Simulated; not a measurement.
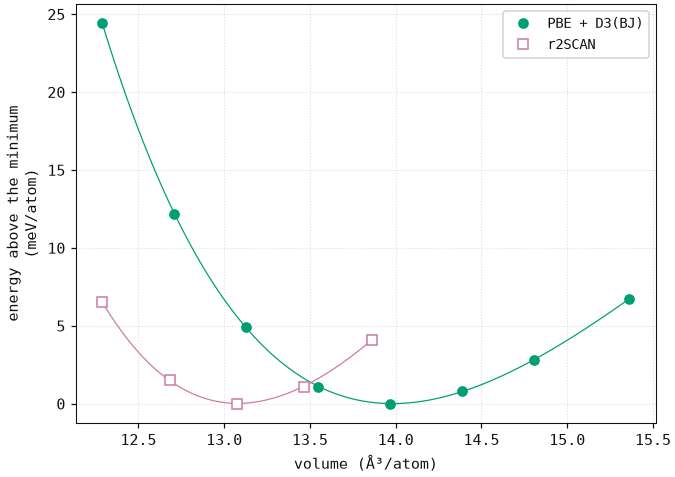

How it was computed, with an electronic-structure code: third-order Birch-Murnaghan fit to density functional energies at scaled volumes of the given relaxed cell, shape and atoms relaxed at each volume (as far as symmetry leaves them free); energies count from the fitted minimum; plane waves with PAW datasets, Γ-centred k mesh. All runs: no spin polarisation.

- k mesh: 8×8×8
- occupations: Gaussian
- smearing width: 0.02 eV

Energy above the minimum against volume, with one curve for each functional, for SnF₄ (space group I4/mmm).

Settings that differ: PBE + D3(BJ): wave cutoff 420 eV; r2SCAN: wave cutoff 500 eV.

The fitted equilibrium volumes, smallest first, are r2SCAN 13.08, PBE + D3(BJ) 13.98 Å³/atom. The fitted bulk moduli, smallest first, are PBE + D3(BJ) 23.5, r2SCAN 34.8 GPa.

Limits of the calculation: pressure derivative unusual.

Time and hardware: 13 of the runs behind this (inputs of 5 atoms) took 33 to 70 s of wall time each (median 42 s), on one thread of Arm Neoverse V1 or Arm Neoverse V2. The hosts were shared, so the times are rough. The program was a development build.
